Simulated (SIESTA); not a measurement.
# Energy of BN along an even scaling of the cell

System: BN (P6₃/mmc, 4 atoms in the cell).
Method: Kohn-Sham DFT of a periodic cell, LDA, PseudoDojo 0.4 standard, converted to PSML, no spin polarisation (SIESTA 5.4.2).

The 7 runs differ only in the geometry, by an even scaling of the cell at fixed fractional positions. The structure derives from an entry of the Crystallography Open Database.

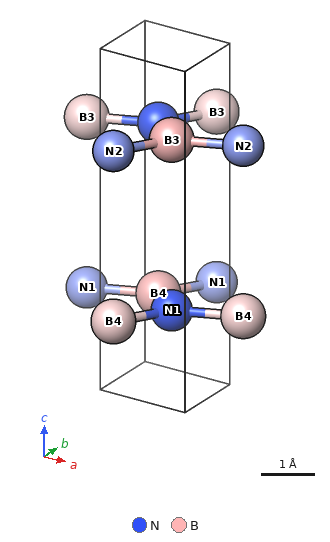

Figure 1. The structure of run 4 (ball-and-stick view of the cell of the calculation, seen slightly off an axis; neighbours outside the cell are drawn fainter; atoms are numbered from 1 in the order of the input). An atom can appear more than once, as a periodic image.

**Input of run 4**
```
SystemName                      BN
SystemLabel                     BN
NumberOfSpecies                 2
NumberOfAtoms                   4
%block ChemicalSpeciesLabel
  1   7 N
  2   5 B
%endblock ChemicalSpeciesLabel

LatticeConstant                 1.0 Ang
%block LatticeVectors
     2.4982400000     0.0000000000     0.0000000000
    -1.2491200000     2.1635393048     0.0000000000
     0.0000000000     0.0000000000     6.6357000000
%endblock LatticeVectors
AtomicCoordinatesFormat         Fractional
%block AtomicCoordinatesAndAtomicSpecies
     0.6666666667     0.3333333333     0.2500000000  1  N
     0.3333333333     0.6666666667     0.7500000000  1  N
     0.6666666667     0.3333333333     0.7500000000  2  B
     0.3333333333     0.6666666667     0.2500000000  2  B
%endblock AtomicCoordinatesAndAtomicSpecies

%block kgrid.MonkhorstPack
   12   0   0  0.0
    0  12   0  0.0
    0   0   4  0.0
%endblock kgrid.MonkhorstPack
XC.Functional                   LDA
XC.Authors                      PW92
PAO.BasisSize                   DZP
PAO.EnergyShift                 0.003 Ry
Mesh.Cutoff                     800 Ry
OccupationFunction              FD
ElectronicTemperature           0.05 eV
MaxSCFIterations                120
SCF.MustConverge                false
SCF.Mixer.Method                Pulay
SCF.Mixer.Weight                0.25
SCF.Mixer.History               8
SCF.DM.Tolerance                5.0e-05
SCF.H.Tolerance                 1.0e-03 eV
WriteForces                     true
Charge.Mulliken                 end
```

Command:
```bash
siesta < BN.fdf > BN.out 2>&1
```

Lattice vectors (Å) and fractional positions of run 4:
```
   2.498240    0.000000    0.000000
  -1.249120    2.163539    0.000000
   0.000000    0.000000    6.635700
N   0.666667  0.333333  0.250000
N   0.333333  0.666667  0.750000
B   0.666667  0.333333  0.750000
B   0.333333  0.666667  0.250000
```

Run 3 differs from it as follows:
```diff
-     2.4982400000     0.0000000000     0.0000000000
-    -1.2491200000     2.1635393048     0.0000000000
-     0.0000000000     0.0000000000     6.6357000000
+     2.4814727834     0.0000000000     0.0000000000
+    -1.2407363917     2.1490184693     0.0000000000
+     0.0000000000     0.0000000000     6.5911637588
```

**Results, with one run withheld**

```tsv
run	volume per atom (Å³)	free energy per atom, from the lowest run given (meV)	pressure (GPa)	gap on the mesh (eV)
1	8.429	31.76	18.61	4.15
2	8.608	14.55	12.24	4.13
3	8.787	?	?	?
4	8.967	0.00	1.12	4.09
5	9.146	1.52	−3.75	4.07
6	9.325	8.25	−8.20	4.05
7	9.505	19.74	−12.26	4.02
```

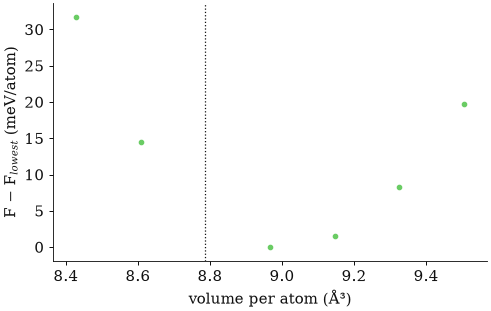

Figure 2. Free energy per atom of the runs given; the dotted line marks run 3.

Fit the runs given and predict run 3.

A cubic polynomial in V^(−2/3) (the Birch–Murnaghan form), fitted to the 6 runs given, misses them by at most 0.01 meV per atom. With x = V^(−2/3) − 0.23141 Å⁻², it reads F = −0.091444 + 228.39 x + 2.96e+05 x² − 2.3735e+05 x³ (meV per atom). At run 3 it gives 4.17 meV per atom, and the run itself gives 4.17. The slope of the fit gives a pressure −dF/dV of 6.43 GPa there, and the run prints 6.42 GPa. The fit has its minimum at 9.006 Å³ per atom, where V d²F/dV² gives 250 GPa. Cell shape and fractional positions are held, so this is the stiffness under even scaling; the relaxed bulk modulus wasn't computed and can be far lower in a crystal of layers, chains or molecules like this one. The gap on the mesh goes, without turning, from 4.15 eV in run 1 to 4.02 eV in run 7; run 3 has 4.11 eV. These are gaps of this functional on this mesh, which can miss the band edges; they aren't the measured gap.

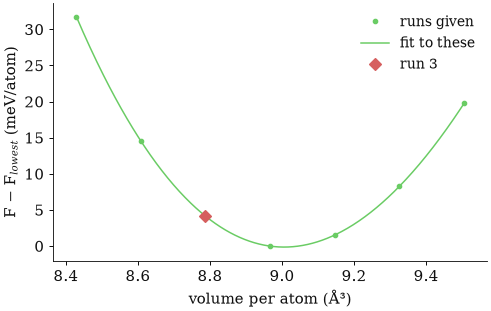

Figure 3. The fit and the withheld run.

**Some lines of the output (run 3)**
```
[...]
outcell: Cell volume (Ang**3)        :     35.1489
stepf: Fermi-Dirac step function
siesta: Etot    =      -726.825105
siesta: FreeEng =      -726.825105
        iscf     Eharris(eV)        E_KS(eV)     FreeEng(eV)     dDmax    Ef(eV) dHmax(eV)
siesta: E_KS(eV) =             -729.6638
siesta: E_KS - E_eggbox =      -729.6638
siesta: Etot    =      -729.663809
siesta: FreeEng =      -729.663809
siesta:         Fermi =      -7.139068
siesta: Cell volume =         35.148902 Ang**3
    Orbital volume contribution        =           2.720297 eV
```

Notes: Points of doubt noted for this run: mulliken charges mean little with such far-reaching orbitals. With a small basis of atomic orbitals these values can differ much from converged plane-wave results.

Timing: 7 timed runs behind this (LDA single point; inputs of 4 atoms) took 71 to 89 s of wall time each (median 76 s), on one thread of Arm Neoverse V2. The hosts were shared with other jobs, which can slow a run.
